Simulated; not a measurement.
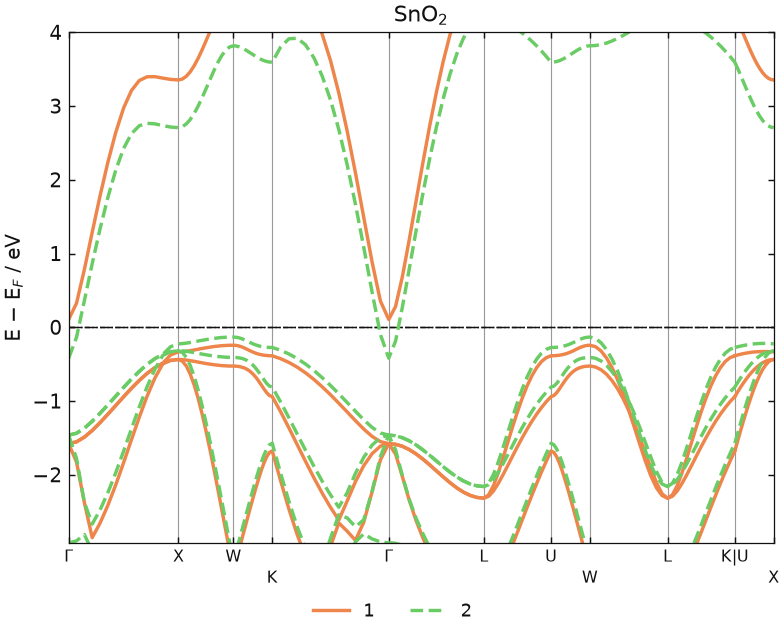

Band structures of fluorite-type SnO₂, space group Fm-3m, 3 atoms in the primitive cell (cubic a = 5.148 Å), by two methods on the same cell. Each is counted from its own Fermi level.

### Which curve is which? The methods: r2SCAN, LDA.

1 is r2SCAN; 2 is LDA. r2SCAN gives a gap of 0.35 eV along the path and LDA gives a metal.

Settings. r2SCAN: built-in PAW, no spin polarisation, no spin-orbit coupling, 9×9×9 k mesh, 500 eV cutoff, Fermi-Dirac smearing of 0.05 eV. LDA: built-in PAW, no spin polarisation, no spin-orbit coupling, 9×9×9 k mesh, 420 eV cutoff, Fermi-Dirac smearing of 0.05 eV.

Bands are joined in order of energy. The cell is at −12 GPa in LDA and −10 GPa in r2SCAN. The PAW data sets were made with another functional. The usual form of SnO2 is rutile. LDA: the bands overlap only a little at an even electron count, and semilocal functionals can close small gaps, so the real material need not be a metal. LDA, GGA and most meta-GGA functionals understate gaps.

Wall-clock times with 3 atoms in the input: LDA band structure, 1.5 s; r2SCAN band structure, 3.4 s. They ran on 2 threads of Arm Neoverse V2. This isn't a like-for-like benchmark. The hosts were shared, and the program was a development build.
